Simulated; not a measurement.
# Geometry relaxation of ScSi15C16 (charge −1) (part 1 of 2)

System: ScSi15C16 (defect cell, 32 atoms in the cell, total charge −1).
Method: DFT PBEsol, scalar-relativistic, plane waves, PAW, no spin polarisation.

The structure derives from a Materials Project entry. It belongs to a series of runs on one base structure; here: Sc_Si, charge -1, atoms relaxed at the host's cell.

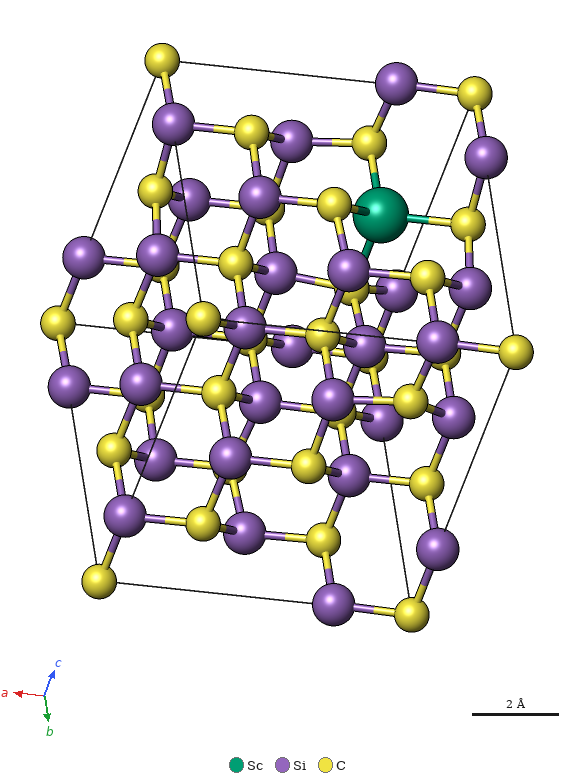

*The starting structure (ball-and-stick view of the cell of the calculation, seen at an oblique angle). An atom can appear more than once, as a periodic image.*

Results in brief:

```tsv
quantity	value
outcome	converged
electrons treated	136
free energy	−15376.3780 eV
Fermi energy	10.711 eV
gap on the k-point mesh	2.04 eV
final volume	330.80 Å³
largest force (length of the vector) at the end	0.020 eV/Å
hardware	8 threads of Arm Neoverse N1, 24 GiB of memory available, shared host
wall time	12 s (CPU time 80 s)
peak memory	0.71 GiB
```

The cell is charged and computed with a neutralising background, so its energy and pressure depend on the cell and aren't those of a real crystal.

Input file:
```yaml
crystal:
  lattice:
    - [-4.3567947893, 4.3567947893, -4.3567947893]
    - [4.3567947893, 4.3567947893, 4.3567947893]
    - [4.3567947893, -4.3567947893, -4.3567947893]
  atoms:
    - { symbol: Sc, position: [0.25, 0.25, 0.75] }
    - { symbol: Si, position: [-0.003068392, 0.5013557388, 0.75] }
    - { symbol: Si, position: [0.5013557388, 0.25, 0.496931608] }
    - { symbol: Si, position: [0.75, 0.75, 0.75] }
    - { symbol: Si, position: [0.25, 0.5013557388, 0.496931608] }
    - { symbol: Si, position: [0.5013557388, -0.003068392, 0.75] }
    - { symbol: Si, position: [-0.0013557388, 0.7455758692, 0.4986442612] }
    - { symbol: Si, position: [0.75, 0.25, 0.25] }
    - { symbol: Si, position: [0.503068392, 0.503068392, 0.2544241308] }
    - { symbol: Si, position: [0.7455758692, -0.0013557388, 0.4986442612] }
    - { symbol: Si, position: [-0.003068392, 0.25, 0.0013557388] }
    - { symbol: Si, position: [0.25, 0.75, 0.25] }
    - { symbol: Si, position: [-0.0013557388, -0.0013557388, 0.2455758692] }
    - { symbol: Si, position: [0.7544241308, 0.503068392, 0.003068392] }
    - { symbol: Si, position: [0.503068392, 0.7544241308, 0.003068392] }
    - { symbol: Si, position: [0.25, -0.003068392, 0.0013557388] }
    - { symbol: C, position: [0.25, 0.25, 0.4712475235] }
    - { symbol: C, position: [-0.0015473775, 0.4960270762, 0.4984526225] }
    - { symbol: C, position: [0.5015473775, 0.25, 0.2475744538] }
    - { symbol: C, position: [0.7524255462, 0.7524255462, 0.5039729238] }
    - { symbol: C, position: [0.25, 0.5015473775, 0.2475744538] }
    - { symbol: C, position: [0.4960270762, -0.0015473775, 0.4984526225] }
    - { symbol: C, position: [0.0039729238, 0.7524255462, 0.2524255462] }
    - { symbol: C, position: [0.7475744538, 0.25, 0.0015473775] }
    - { symbol: C, position: [0.5287524765, 0.5287524765, 0.0287524765] }
    - { symbol: C, position: [0.7524255462, 0.0039729238, 0.2524255462] }
    - { symbol: C, position: [-0.0287524765, 0.25, 0.75] }
    - { symbol: C, position: [0.25, 0.7475744538, 0.0015473775] }
    - { symbol: C, position: [-0.0015473775, -0.0015473775, -0.0039729238] }
    - { symbol: C, position: [0.7475744538, 0.5015473775, 0.75] }
    - { symbol: C, position: [0.5015473775, 0.7475744538, 0.75] }
    - { symbol: C, position: [0.25, -0.0287524765, 0.75] }
  host:
    lattice:
      - [0.0, 2.1783973946, 2.1783973946]
      - [2.1783973946, 0.0, 2.1783973946]
      - [2.1783973946, 2.1783973946, 0.0]
    atoms:
      - { symbol: Si, position: [0.25, 0.25, 0.25] }
      - { symbol: C, position: [0.0, 0.0, 0.0] }
total_charge: -1
basis:
  ecutwfc: 420
  xc_grid: 2
kpoints:
  mp_grid: { grid: [2, 2, 2], shift: [0.5, 0.5, 0.5] }
hamiltonian:
  xc: pbesol
scf:
  occupations: { method: gaussian, width: 0.02 }
output:
  forces: true
  stress: false
  eigenvalues: true
  charged_corrections:
    defect_position: [0.25, 0.25, 0.75]
    epsilon: [[10.4361, 0.0, 0.0], [0.0, 10.4361, 0.0], [0.0, 0.0, 10.4361]]
  write_density: true
  write_potential: true
  elf: true
  volumetric_format: npy
relax:
  adjacent_minimum: "off"
  f_tol: 0.03
  max_steps: 40
```

Launch command:
```bash
dft run input.yaml --threads 8 --pin off --max-ram 16384MiB --backend cpu --events-out ev --progress --plain --runs-dir out
```

Log:
```
Engine: dft, aarch64-unknown-linux-gnu
Pseudopotentials: kind: paw
Pseudopotential: Sc, paw, valence charge 11, recommended cutoff 420 eV (normal), Sc.paw
Pseudopotential: Si, paw, valence charge 4, recommended cutoff 420 eV (normal), Si.paw
Pseudopotential: C, paw, valence charge 4, recommended cutoff 420 eV (normal), C.paw
Functional definition: PBEsol
  exchange = pbesol_x
  correlation = pbesol_c
Crystal: 32 atoms, lattice volume = 330.797 Å³
Basis set: ecut = 420 eV, 6531 PW (Γ), exchange–correlation on 108×108×108 points (8 copies of the dense FFT grid, shifted against one another)
Bands: 100, of which v1, the nominal top of the filled ones, is band 68 counted from 1 (67 counted from 0)
Symmetry: 24 space group operations
Space group: I-43m (ITA 217), of the structure as read, at distance tolerance 6.9e-5 Å
k-points: 2 of 8 (time reversal used)
Non-local potential: Sc, projectors of the file, l = 0: 3, l = 1: 2, l = 2: 3, l = 3: 1
Non-local potential: Si, projectors of the file, l = 0: 2, l = 1: 2, l = 2: 2
Non-local potential: C, projectors of the file, l = 0: 2, l = 1: 2, l = 2: 1
PAW form: soft (Blöchl's): semilocal exchange-correlation on the pseudo side does not see the compensation charge
PAW frozen core: Sc, regenerated for the run's functional, and the local potential with it (the file was generated under x = pbe(κ = 0.804, μ = 0.2195149727645171), c = pbe(β = 0.06672455060314922))
PAW frozen core: Si, regenerated for the run's functional, and the local potential with it (the file was generated under x = pbe(κ = 0.804, μ = 0.2195149727645171), c = pbe(β = 0.06672455060314922))
PAW frozen core: C, regenerated for the run's functional, and the local potential with it (the file was generated under x = pbe(κ = 0.804, μ = 0.2195149727645171), c = pbe(β = 0.06672455060314922))
PAW one-centre angular grid: Sc, 590 points (default); XC on 64 Gauss nodes
PAW one-centre angular grid: Si, 110 points (default); XC on 64 Gauss nodes
PAW one-centre angular grid: C, 110 points (default); XC on 64 Gauss nodes
Initial density: superposition of atomic densities (neutral atoms scaled as one to the charged cell's electrons: chi_scale 0, normalization atom), corrected by the library's trained network
Initial wavefunctions: pseudopotential atomic-orbital guess
Functional: x = pbesol(κ = 0.804, μ = 0.12345679012345678), c = pbesol(β = 0.046)
SCF iter   1: F=—  HF=-15376.569937 eV  |F-HF|=—  |Δ(HF+E_count)|=         —  Δρ=1.27e-2  dr2=7.61e-1  ethr=1.77e-3  ⟨swp⟩=6.5  Hψ=921  notcnv=0  defer=12
preconditioner: auto → Resta (q_TF=auto, 2.353 Å⁻¹)  ε∞=5.1  [insulator: Δε(μ)=1.783 eV  Ē_g=11.472 eV  σ=0.020 eV  W_gap=1.00  n_scr=78 (ndim 8)  ℏωp=23.1 eV  f_vac=0.000  D(μ)=0.00/eV (n_scr^D=0)  ε∞_Penn≈5.1]
SCF iter   2: F=—  HF=-15376.351948 eV  |F-HF|=—  |Δ(HF+E_count)|=   2.18e-1  Δρ=3.55e-3  dr2=5.62e-2  ethr=5.60e-4  ⟨swp⟩=2.5  Hψ=380  notcnv=0  defer=45
SCF iter   3: F=—  HF=-15376.339872 eV  |F-HF|=—  |Δ(HF+E_count)|=   1.21e-2  Δρ=1.27e-3  dr2=5.30e-3  ethr=4.14e-5  ⟨swp⟩=3.0  Hψ=264  notcnv=0  defer=48
SCF iter   4: F=—  HF=-15376.339607 eV  |F-HF|=—  |Δ(HF+E_count)|=   2.64e-4  Δρ=1.63e-4  dr2=8.68e-5  ethr=3.90e-6  ⟨swp⟩=3.0  Hψ=348  notcnv=0  defer=48
iter 5 did not close the SCF: its close was put off for the readings that it lacked (scf_convergence_deferred on its scf_iter line)
SCF iter   5: F=-15376.339630 eV  HF=-15376.339629 eV  |F-HF|=9.36e-7  |Δ(HF+E_count)|=   2.12e-5  Δρ=3.69e-5  dr2=3.96e-6  ethr=6.38e-8  ⟨swp⟩=3.0  Hψ=289  notcnv=0  defer=48
SCF iter   6: F=-15376.339630 eV  HF=-15376.339630 eV  |F-HF|=1.18e-8  |Δ(HF+E_count)|=   1.81e-6  Δρ=4.82e-6  dr2=6.48e-8  ethr=2.91e-9  ⟨swp⟩=14.5  Hψ=1586  notcnv=0
SCF 1 converged in 6 iterations: F = -15376.339630 eV  dr2 = 6.48e-8
  greatest PAW one-centre occupation: 0.998 electrons in one spin orbital (limit 2), on the Sc atom at site 0 (counted from 0), in its partial waves of l = 0
relax step   1: F+E_penalty+E_count = -15376.33963042 eV  Δ(F+E_penalty+E_count) = +0.000e0 eV  max|allowed force component| = 3.100e-1 eV/Å  Δτ_max = 0.0000 Å  (6 SCF iters, dr2 threshold 2.25e-5 eV, accepted)
Initial density: handed on by an earlier stage of this run
Initial wavefunctions: those handed on with the density
iter 1 solved again at ethr=1.10e-5 eV; its pass at ethr=3.10e-3 eV (dr2=1.50e-2 eV) is discarded
SCF iter   1: F=—  HF=-15376.375798 eV  |F-HF|=—  |Δ(HF+E_count)|=         —  Δρ=1.72e-3  dr2=1.47e-2  ethr=1.10e-5  ⟨swp⟩=2.0  Hψ=499  notcnv=0  defer=51
preconditioner: auto → Resta (q_TF=auto, 2.353 Å⁻¹)  ε∞=5.0  [insulator: Δε(μ)=2.028 eV  Ē_g=11.486 eV  σ=0.020 eV  W_gap=1.00  n_scr=78 (ndim 8)  ℏωp=23.1 eV  f_vac=0.000  D(μ)=0.00/eV (n_scr^D=0)  ε∞_Penn≈5.0]
SCF iter   2: F=—  HF=-15376.372621 eV  |F-HF|=—  |Δ(HF+E_count)|=   3.18e-3  Δρ=8.32e-4  dr2=3.56e-3  ethr=1.08e-5  ⟨swp⟩=2.0  Hψ=178  notcnv=0  defer=51
SCF iter   3: F=—  HF=-15376.371586 eV  |F-HF|=—  |Δ(HF+E_count)|=   1.04e-3  Δρ=9.54e-5  dr2=2.68e-5  ethr=2.62e-6  ⟨swp⟩=2.0  Hψ=262  notcnv=0  defer=51
iter 4 did not close the SCF: its close was put off for the readings that it lacked (scf_convergence_deferred on its scf_iter line)
SCF iter   4: F=-15376.371583 eV  HF=-15376.371584 eV  |F-HF|=3.06e-7  |Δ(HF+E_count)|=   1.97e-6  Δρ=1.79e-5  dr2=1.11e-6  ethr=1.97e-8  ⟨swp⟩=2.0  Hψ=269  notcnv=0  defer=51
iter 5 did not close the SCF: its close was put off for the readings that it lacked (scf_convergence_deferred on its scf_iter line)
SCF iter   5: F=-15376.371584 eV  HF=-15376.371584 eV  |F-HF|=8.89e-9  |Δ(HF+E_count)|=   7.79e-8  Δρ=3.77e-6  dr2=4.01e-8  ethr=8.16e-10  ⟨swp⟩=2.5  Hψ=279  notcnv=0  defer=51
SCF iter   6: F=-15376.371584 eV  HF=-15376.371584 eV  |F-HF|=2.07e-10  |Δ(HF+E_count)|=   1.32e-8  Δρ=5.29e-7  dr2=8.74e-10  ethr=2.95e-11  ⟨swp⟩=12.5  Hψ=1443  notcnv=0
SCF 2 converged in 6 iterations: F = -15376.371584 eV  dr2 = 8.74e-10
relax step   2: F+E_penalty+E_count = -15376.37158366 eV  Δ(F+E_penalty+E_count) = -3.195e-2 eV  max|allowed force component| = 1.576e-1 eV/Å  Δτ_max = 0.0157 Å  (6 SCF iters, dr2 threshold 6.01e-6 eV, accepted)
SCF iter   1: F=—  HF=-15376.379131 eV  |F-HF|=—  |Δ(HF+E_count)|=         —  Δρ=9.71e-4  dr2=3.95e-3  ethr=2.65e-5  ⟨swp⟩=3.0  Hψ=391  notcnv=0  defer=51
preconditioner: auto → Resta (q_TF=auto, 2.353 Å⁻¹)  ε∞=5.0  [insulator: Δε(μ)=2.039 eV  Ē_g=11.495 eV  σ=0.020 eV  W_gap=1.00  n_scr=78 (ndim 8)  ℏωp=23.1 eV  f_vac=0.000  D(μ)=0.00/eV (n_scr^D=0)  ε∞_Penn≈5.0]
SCF iter   2: F=—  HF=-15376.378337 eV  |F-HF|=—  |Δ(HF+E_count)|=   7.93e-4  Δρ=4.30e-4  dr2=8.18e-4  ethr=2.90e-6  ⟨swp⟩=2.0  Hψ=235  notcnv=0  defer=51
SCF iter   3: F=—  HF=-15376.378053 eV  |F-HF|=—  |Δ(HF+E_count)|=   2.85e-4  Δρ=7.33e-5  dr2=2.73e-5  ethr=6.02e-7  ⟨swp⟩=2.5  Hψ=230  notcnv=0  defer=51
iter 4 did not close the SCF: its close was put off for the readings that it lacked (scf_convergence_deferred on its scf_iter line)
SCF iter   4: F=-15376.378046 eV  HF=-15376.378047 eV  |F-HF|=7.41e-7  |Δ(HF+E_count)|=   5.62e-6  Δρ=1.32e-5  dr2=1.12e-6  ethr=2.00e-8  ⟨swp⟩=2.5  Hψ=245  notcnv=0  defer=51
iter 5 did not close the SCF: its close was put off for the readings that it lacked (scf_convergence_deferred on its scf_iter line)
SCF iter   5: F=-15376.378047 eV  HF=-15376.378047 eV  |F-HF|=1.30e-9  |Δ(HF+E_count)|=   2.16e-7  Δρ=2.19e-6  dr2=1.34e-8  ethr=8.24e-10  ⟨swp⟩=2.0  Hψ=249  notcnv=0  defer=51
SCF iter   6: F=-15376.378047 eV  HF=-15376.378047 eV  |F-HF|=4.37e-11  |Δ(HF+E_count)|=  7.24e-10  Δρ=3.37e-7  dr2=3.40e-10  ethr=9.83e-12  ⟨swp⟩=11.5  Hψ=1351  notcnv=0
SCF 3 converged in 6 iterations: F = -15376.378047 eV  dr2 = 3.40e-10
relax step   3: F+E_penalty+E_count = -15376.37804669 eV  Δ(F+E_penalty+E_count) = -6.463e-3 eV  max|allowed force component| = 1.762e-2 eV/Å  Δτ_max = 0.0059 Å  (6 SCF iters, dr2 threshold 1.55e-6 eV, accepted)
iter 1 solved again at ethr=1.00e-12 eV; its pass at ethr=3.10e-3 eV (dr2=3.43e-10 eV) is discarded
SCF iter   1: F=—  HF=-15376.378047 eV  |F-HF|=—  |Δ(HF+E_count)|=         —  Δρ=3.37e-7  dr2=3.40e-10  ethr=1.00e-12  ⟨swp⟩=2.5  Hψ=597  notcnv=0
preconditioner: auto → Resta (q_TF=auto, 2.353 Å⁻¹)  ε∞=5.0  [insulator: Δε(μ)=2.038 eV  Ē_g=11.491 eV  σ=0.020 eV  W_gap=1.00  n_scr=78 (ndim 8)  ℏωp=23.1 eV  f_vac=0.000  D(μ)=0.00/eV (n_scr^D=0)  ε∞_Penn≈5.0]
iter 2 did not close the SCF: its close was put off for the readings that it lacked (scf_convergence_deferred on its scf_iter line)
SCF iter   2: F=-15376.378047 eV  HF=-15376.378047 eV  |F-HF|=1.82e-12  |Δ(HF+E_count)|=   7.53e-8  Δρ=1.91e-7  dr2=1.07e-10  ethr=1.00e-12  ⟨swp⟩=1.0  Hψ=149  notcnv=0
iter 3 did not close the SCF: its close was put off for the readings that it lacked (scf_convergence_deferred on its scf_iter line)
SCF iter   3: F=-15376.378047 eV  HF=-15376.378047 eV  |F-HF|=5.46e-12  |Δ(HF+E_count)|=  1.46e-11  Δρ=2.79e-8  dr2=2.86e-12  ethr=1.00e-12  ⟨swp⟩=1.0  Hψ=149  notcnv=0
iter 4 did not close the SCF: its close was put off for the readings that it lacked (scf_convergence_deferred on its scf_iter line)
SCF iter   4: F=-15376.378047 eV  HF=-15376.378047 eV  |F-HF|=1.82e-12  |Δ(HF+E_count)|=  9.09e-12  Δρ=5.99e-9  dr2=1.75e-13  ethr=1.00e-12  ⟨swp⟩=1.0  Hψ=149  notcnv=0
iter 5 did not close the SCF: its close was put off for the readings that it lacked (scf_convergence_deferred on its scf_iter line)
SCF iter   5: F=-15376.378047 eV  HF=-15376.378047 eV  |F-HF|=3.64e-12  |Δ(HF+E_count)|=  3.64e-12  Δρ=1.02e-9  dr2=4.19e-15  ethr=1.00e-12  ⟨swp⟩=1.0  Hψ=149  notcnv=0
SCF iter   6: F=-15376.378047 eV  HF=-15376.378047 eV  |F-HF|=1.82e-12  |Δ(HF+E_count)|=  7.28e-12  Δρ=2.42e-10  dr2=1.92e-16  ethr=1.00e-12  ⟨swp⟩=2.5  Hψ=494  notcnv=0
SCF 4 converged in 6 iterations: F = -15376.378047 eV  dr2 = 1.92e-16
relax step   4: F+E_penalty+E_count = -15376.37804669 eV  Δ(F+E_penalty+E_count) = -7.276e-11 eV  max|allowed force component| = 1.762e-2 eV/Å  Δτ_max = 0.0000 Å  (6 SCF iters, accepted)
```

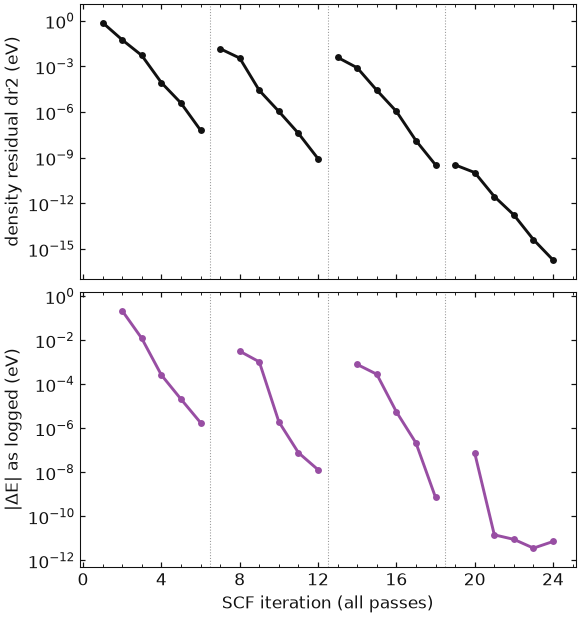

*Convergence of the self-consistent field: density residual dr2 and size of the energy change against the SCF iteration. The dotted lines part the SCF passes of the relaxation: geometry steps, rejected trials and re-solves on a re-selected basis.*

The passes take 6, 6, 6 and 6 iterations.

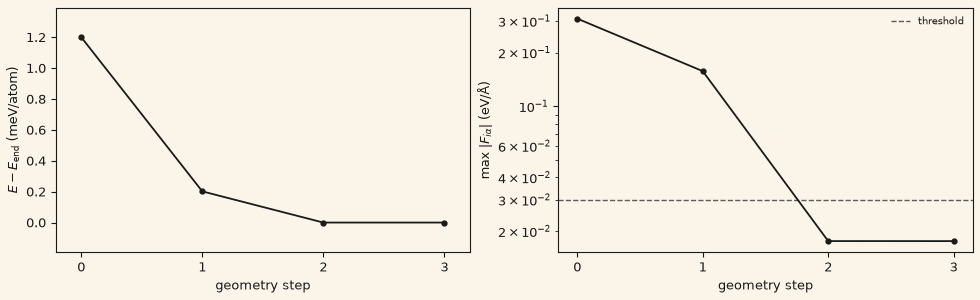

*Progress of the relaxation, step by step (the first geometry is step 0 here and step 1 in the log).*

Over 3 geometry steps the energy falls by 1.2 meV per atom. The largest force component goes from 0.31 to 0.018 eV/Å. The largest moves, 0.015 Å, are those of C17, C25, C27 and C32. By element the largest moves are C 0.015 Å, Si 0.013 Å. Sc stays in place. The cell stays as it was. Among the contacts that change: Sc1–C17 2.104 → 2.089 Å, Si10–C27 1.841 → 1.833 Å, Si10–C20 1.889 → 1.897 Å. (Atoms are counted from 1 in the order of the input.)

```
SCF converged after 6 iterations
Free energy (F): -15376.378047 eV
Harris-Foulkes:  -15376.378047 eV  (|F-HF|=1.82e-12)
Internal energy: -15376.378047 eV  (E = F + TS)
E sigma→0 (E₀):  -15376.378047 eV
Fermi energy:    10.710580 eV
--- Per-component energies (eV) ---
  E_band       = 333.368242
  E_kinetic    = 2422.333011
  E_local      = -2610.231475  (includes V_loc(G=0)·N_el)
  E_nonlocal   = 899.036263
  E_hartree    = 868.755960
  E_xc         = -1739.432812
  E_vxc        = -1849.867722  (∫ρ·V_xc dr)
  E_paw        = -9945.348923  (= ΣΔE_a)
  E_vpaw       = -265.413954  (= ΣTr[D̂ρ^β])
  E_aug_tail   = 0.000198  (compensation charges beyond the density's cutoff)
  E_ewald      = -5272.430312
  E_core_change = 0.940043  (= ΣΔE_core)
  E_smearing   = -0.000000  (= −TS)
  E_closure    = -0.000000  (closes the sum)
  E_deformation_potential = -18.580549  (in the stress; not in F)
  Σ components = -15376.378047   (vs F -15376.378047, Δ=0.00e0)
--- Forces (eV/Å), atoms counted from 1 ---
  atom   1  Sc    -0.00000000     0.00000000    -0.00000000
  atom   2  Si     0.00658698    -0.01761853     0.00658698
  atom   3  Si    -0.00658698     0.00658698     0.01761853
  atom   4  Si    -0.00000000    -0.00000000     0.00000000
  atom   5  Si    -0.01761853     0.00658698     0.00658698
  atom   6  Si    -0.00658698    -0.01761853    -0.00658698
  atom   7  Si    -0.00658698    -0.00658698    -0.01761853
  atom   8  Si     0.00000000    -0.00000000     0.00000000
  atom   9  Si     0.00658698     0.01761853    -0.00658698
  atom  10  Si     0.01761853    -0.00658698     0.00658698
  atom  11  Si     0.00658698    -0.00658698     0.01761853
  atom  12  Si     0.00000000     0.00000000    -0.00000000
  atom  13  Si    -0.00658698     0.01761853     0.00658698
  atom  14  Si     0.01761853     0.00658698    -0.00658698
  atom  15  Si     0.00658698     0.00658698    -0.01761853
  atom  16  Si    -0.01761853    -0.00658698    -0.00658698
  atom  17  C     -0.00669678     0.00669678     0.00669678
  atom  18  C      0.00622717     0.00622717     0.01287714
  atom  19  C      0.00622717    -0.00622717    -0.01287714
  atom  20  C     -0.00622717    -0.01287714     0.00622717
  atom  21  C      0.01287714    -0.00622717    -0.00622717
  atom  22  C     -0.01287714     0.00622717    -0.00622717
  atom  23  C     -0.01287714    -0.00622717     0.00622717
  atom  24  C     -0.00622717     0.00622717    -0.01287714
  atom  25  C      0.00669678     0.00669678    -0.00669678
  atom  26  C     -0.00622717    -0.00622717     0.01287714
  atom  27  C      0.00669678    -0.00669678     0.00669678
  atom  28  C      0.01287714     0.00622717     0.00622717
  atom  29  C      0.00622717    -0.01287714    -0.00622717
  atom  30  C     -0.00622717     0.01287714    -0.00622717
  atom  31  C      0.00622717     0.01287714     0.00622717
  atom  32  C     -0.00669678    -0.00669678    -0.00669678
  max |Σ_I F_I| component: 9.54e-18 eV/Å
--- Charged-cell corrections in eV (Makov–Payne, q = -1.000 e, ε = 10.436) ---
  F (periodic)     = -15376.378047  (uncorrected; the corrections below are reported, never added to it)
  E_corr1          = +0.288135  (monopole, q²α_M/2εL)
  F Makov-Payne    = -15376.089911  (F + E_corr1; no measured alignment; for a localised charge, not one spread in a band: unchecked)
  no potential alignment in this run, which stands beside a crystal: run the host's input off dft write-host-input, and read the two finished runs by dft place-levels (neither reads a slab, a wire or a sheet, whose cell leaves a vacuum)
--- Band table (eV) ---
```
